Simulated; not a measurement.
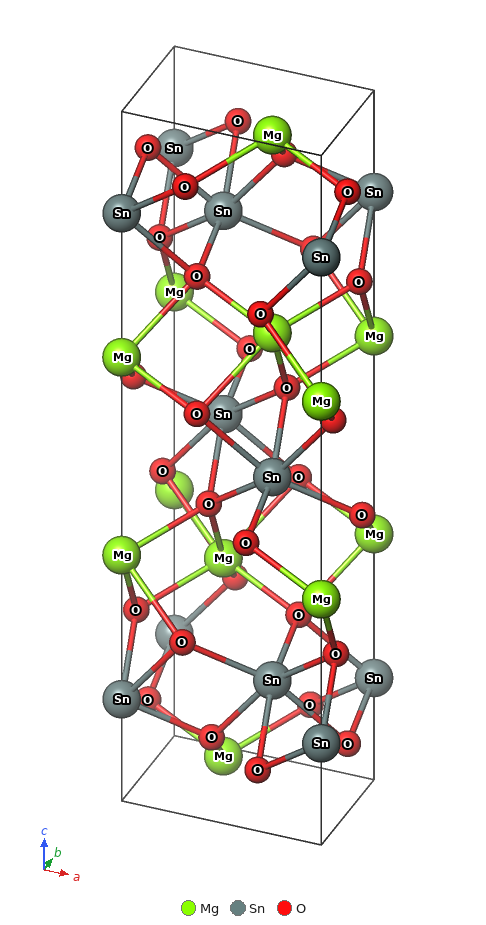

Ball-and-stick drawing of the structure, looking slightly off an axis. The box is the conventional unit cell; atoms on or close to its faces, edges and corners are drawn wherever they repeat.

The composition is MgSnO₃.

What is the coordination of O?

Two Mg and two Sn.

What is the coordination of Mg?

Six O in a distorted octahedral arrangement.

Describe the bonded network.

The bonds build a three-dimensional framework.

The model was built from a structure listed in the Materials Project. Earlier steps of the study, as a rule a relaxation of our own, may have changed the cell and positions, so they can lie some per cent off the listed ones. The program was used for an electronic-structure calculation on it.

At this level of theory the run's own cell isn't at rest (compressed, at 6 GPa), so its distances can differ from those at equilibrium, the more so the softer the solid.

Cost: the PBE single point behind this (10 atoms in its input) took 29 s (wall time) on one thread of Intel Xeon at 2.5 GHz (Skylake/Cascade Lake), with a peak memory of 0.5 GiB. The host was shared, so the time is rough. The program was a development build.
